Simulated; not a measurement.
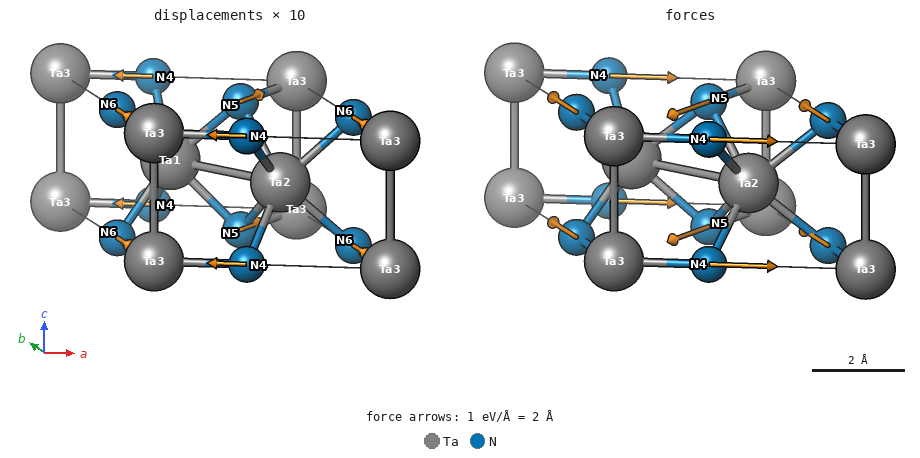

Left: solid TaN (set up in P-62m) in its unrelaxed database cell, with orange arrows for the displacements applied to it (without the part that the change of the cell carries along). Right: the displaced structure with the computed forces. Besides, the cell is strained by −2.5 % along c and +6.5 % across it (volume +10.7 %). The picture is a ball-and-stick view of the cell of the calculation, seen slightly off an axis.

All numbers below come from DFT PBEsol, scalar-relativistic, plane waves, PAW. Settings: plane-wave cutoff 420 eV; k-point mesh 9 × 9 × 12; occupations gaussian; smearing width 0.1 eV; no spin polarisation.

How do the forces relate to the distortion?

Answer. The N atoms are displaced by 0.09 Å relative to the cell: N5 0.09 Å along [1 1 0]. No relaxation follows. Energy change: +213 meV per atom. Pressure: −3.8 GPa before, −26.0 GPa after. The principal stresses (compression positive) are −3.9 GPa along c and −37.0 GPa across it. The largest forces, 0.77 eV/Å, act on N4, N5 and N6; on N4 it points along +a. The forces point straight back along the displacements (cosine −1.00). It is metallic before and after. Some distances before and after: Ta–Ta 3.000 → 3.196 Å, N–Ta 2.163 → 2.244 Å, Ta–Ta 2.911 → 2.839 Å, N–Ta 2.041 → 2.084 Å. The space group stays P-62m (No. 189).

Of two timed runs behind this (PBEsol single point; inputs of 6 atoms), the shorter took 17 s of wall time and the longer 19 s, on one thread (processor not recorded). The program was a development build.
